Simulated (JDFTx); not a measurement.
**Energy of PtTe2 along an even scaling of the cell**

System: PtTe2 (P-3m1, 3 atoms in the cell).
Method: Kohn-Sham DFT of a periodic cell, PBEsol, PseudoDojo-SR-PBEsol-0.4.1-standard, no spin polarisation (JDFTx 1.7.0 (patched build)).

The 7 runs differ only in the geometry, by an even scaling of the cell at fixed fractional positions. The structure derives from an entry of the Crystallography Open Database.

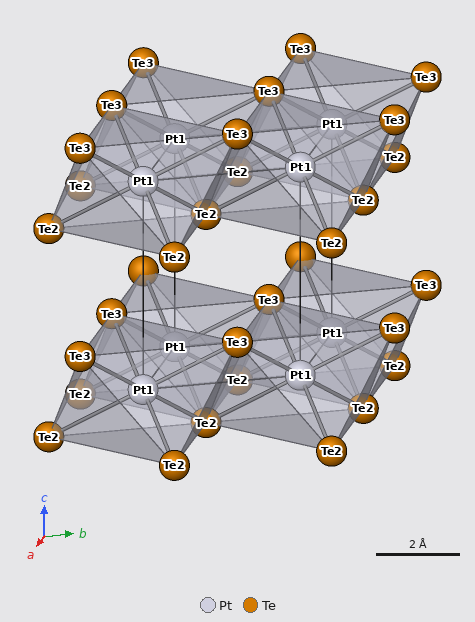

Figure 1. The structure of run 4 (polyhedral view of the cell of the calculation, seen slightly off an axis; polyhedra are completed across the faces of the cell; atoms are numbered from 1 in the order of the input). An atom can appear more than once, as a periodic image.

**Input of run 4**
```
lattice \
    7.5778017597    -3.7889008799     0.0000000000 \
    0.0000000000     6.5625688288     0.0000000000 \
    0.0000000000     0.0000000000     9.8284655742
coords-type Lattice
ion Pt     0.0000000000     0.0000000000     0.0000000000 1
ion Te     0.6666666667     0.3333333333     0.7500000000 1
ion Te     0.3333333333     0.6666666667     0.2500000000 1

ion-species pseudo/Pt.upf
ion-species pseudo/Te.upf
elec-cutoff 42 336
elec-ex-corr gga-PBEsol
kpoint-folding 8 8 5
elec-smearing Fermi 0.0018374661
elec-n-bands 33
electronic-SCF nIterations 100 energyDiffThreshold 1e-09
electronic-minimize nIterations 30 energyDiffThreshold 1e-7
forces-output-coords Cartesian

dump-name run.$VAR
dump End Ecomponents EigStats BandEigs Kpoints Forces Stress
```

Command:
```bash
jdftx -c 1 -i Te2Pt.in -o Te2Pt.out
```

Run 6 differs from it as follows:
```diff
-    7.5778017597    -3.7889008799     0.0000000000 \
-    0.0000000000     6.5625688288     0.0000000000 \
-    0.0000000000     0.0000000000     9.8284655742
+    7.6775211131    -3.8387605567     0.0000000000 \
+    0.0000000000     6.6489283221     0.0000000000 \
+    0.0000000000     0.0000000000     9.9578023217
```

**Results, with one run withheld**

| run | volume per atom (Å³) | free energy per atom, from the lowest run given (meV) | pressure (GPa) |
| --- | --- | --- | --- |
| 1 | 22.694 | 89.68 | 13.62 |
| 2 | 23.177 | 53.77 | 10.22 |
| 3 | 23.660 | 27.54 | 7.19 |
| 4 | 24.143 | 9.92 | 4.49 |
| 5 | 24.626 | 0.00 | 2.08 |
| 6 | 25.108 | ? | ? |
| 7 | 25.591 | 0.02 | −1.98 |

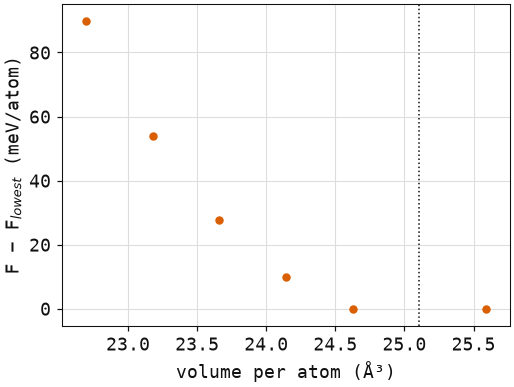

Figure 2. Free energy per atom of the runs given; the dotted line marks run 6.

What should run 6 give?

A cubic polynomial in V^(−2/3) (the Birch–Murnaghan form), fitted to the 6 runs given, misses them by under 0.01 meV per atom. With x = V^(−2/3) − 0.12035 Å⁻², it reads F = 15.939 + 10347 x + 1.4283e+06 x² + 5.1473e+06 x³ (meV per atom). At run 6 it gives −3.05 meV per atom, and the run itself gives −3.05. The slope of the fit gives a pressure −dF/dV of −0.04 GPa there, and the run prints −0.07 GPa. The fit has its minimum at 25.099 Å³ per atom, where V d²F/dV² gives 106 GPa. Cell shape and fractional positions are held, so this is the stiffness under even scaling; the relaxed bulk modulus wasn't computed and can be far lower in a crystal of layers, chains or molecules like this one.

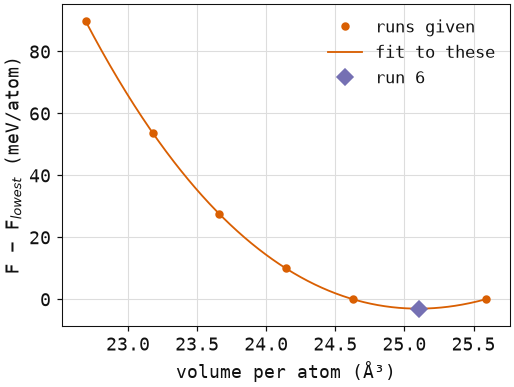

Figure 3. The fit and the withheld run.

**Some lines of the output (run 6)**
```
[...]
unit cell volume = 508.319
     Etot =     -307.9847586960236185
        F =     -307.9852221279421656
	HOMO-LUMO gap: +0.002366
	Optical gap  : +0.009369 at state 9 ( [ +0.000000 +0.250000 +0.200000 ] spin 0 )
```

Notes: Spin–orbit coupling is left out, which matters for Pt.

Run times: 7 timed runs behind this (PBEsol equation of state; inputs of 3 atoms) needed 4.1 to 4.5 min of wall time each (median 4.3 min), on one thread of Intel Xeon Platinum 8488C (Sapphire Rapids). The hosts were shared with other jobs, which can slow a run.
